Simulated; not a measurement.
System: CH on a slab of content AlCo.

The given structure:
```yaml
crystal:
  lattice:
    - [2.82260, 0.00000, 0.00000]
    - [0.00000, 2.82260, 0.00000]
    - [0.00000, 0.00000, 24.05650]
  atoms:
    - { symbol: Co, position: [0.50000, 0.50000, 0.35334] }
    - { symbol: Al, position: [0.00000, 0.00000, 0.41200] }
    - { symbol: Co, position: [0.50000, 0.50000, 0.47067] }
    - { symbol: Al, position: [0.00000, 0.00000, 0.52940] }
    - { symbol: Co, position: [0.50000, 0.50000, 0.59148] }
    - { symbol: Al, position: [0.00000, 0.00000, 0.64649] }
```

Computed with an electronic-structure code: adsorption at several starting sites on a slab cut from the named crystal, one adsorbate a surface cell, the lower planes held, the adsorption energy counts from the clean slab and the free, spin-polarised adsorbate, negative where bound, plane waves with PAW datasets, Γ-centred k mesh. Level: PBEsol, no spin polarisation.

```tsv
setting	value
crystal formula	AlCo
crystal space group number	221
Miller index h	1
Miller index k	0
Miller index l	0
top plane	Al
bottom plane	Co
planes	6
surface cell	(1, 1)
slab thickness as cut	7.06 Å
vacuum	17 Å
surface area	7.967 Å²
wave cutoff	420 eV
k mesh	10×10×1
occupations	Gaussian
smearing width	0.1 eV
boundary	dipole corrected
adsorbate	CH
```

Sites are named by a rule of distances and placed in fractions of the cell vectors a and b; the slab's top layers relax too; key: 1 = top site at (0.00, 0.00); 2 = bridge site at (0.00, 0.50); 3 = hollow over site at (0.50, 0.50).

What does the calculation give for the adsorption energy of each starting site?

Among these starts the lowest is no. 3, at −6.123 eV; the next, no. 2, is 1.291 eV higher. In rising order: no. 3 (−6.123), no. 2 (−4.832), no. 1 (−4.374), in eV. The height over highest slab atom, in Å, is 1.909 for no. 1, 1.423 for no. 2 and 0.504 for no. 3. The dipole change, in e Å, is 0.006 for no. 1, −0.005 for no. 2 and 0.058 for no. 3.

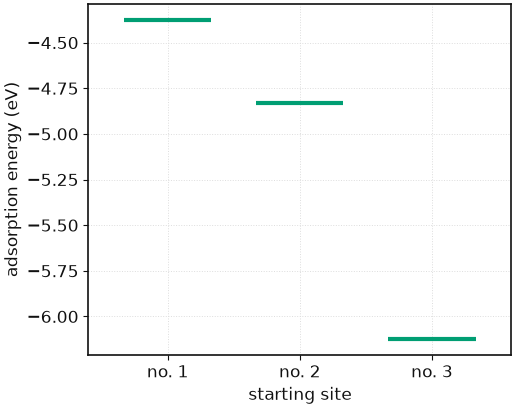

Keep in mind: no spin polarisation, a magnetic state may lie lower; xc potential rough in thin density.

Timing: 4 timed runs behind this (PBEsol relaxation; inputs of 6 to 8 atoms) took 58 s to 2.3 min of wall time each, on 2 threads of Intel Xeon at 2.7 GHz. Launch command: `dft run input.yaml --threads 2 --pin off --max-ram 5120MiB --backend cpu --events-out ev --progress --plain --runs-dir out`. The hosts were shared, and the program was a development build.
